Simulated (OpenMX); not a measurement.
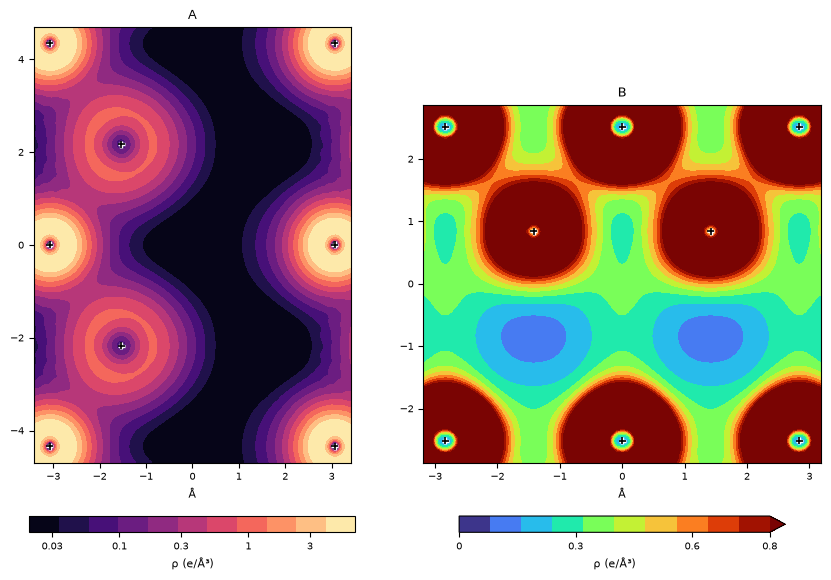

The valence charge density (pseudo) of 2 systems, each on a plane through atoms (crosses mark nuclei in the plane).

Computed with OpenMX, Kohn-Sham DFT of a periodic cell, PBE, spin-orbit coupling, OpenMX 2013 PBE set.

System 1: CdSe, the (011) plane of the conventional cell. Space group F-43m; a cell that goes back to a database of computed crystals (as listed there, or changed since), not necessarily the ambient phase.

System 2: WC, the (110) plane of the conventional cell. Space group P-6m2.

```xyz
2
Lattice="2.9065 0.0000 0.0000 -1.4532 2.5171 0.0000 0.0000 0.0000 2.8366" Properties=species:S:1:pos:R:3 pbc="T T T"
W     0.0000    0.0000    0.0000
C     1.4533    0.8390    1.4183
```

**Which map belongs to which system?**

Panel A is system 1, CdSe: the plane holds Cd and Se. Cd–Se (2.66 Å): the density is about 0.34 e/Å³ at the midpoint. Panel B is system 2, WC: the plane holds W and C. W–C (2.20 Å): ρ at the midpoint is about 0.64 e/Å³.

Of two timed runs behind this (PBE band structure with spin-orbit coupling; inputs of 2 atoms), the shorter took 2.6 min of wall time and the longer 4.6 min, on one thread of Arm Neoverse V1. Launch command of the longer: `openmx WC.dat -nt 1 > WC.std`. The hosts were shared with other jobs, which can slow a run.
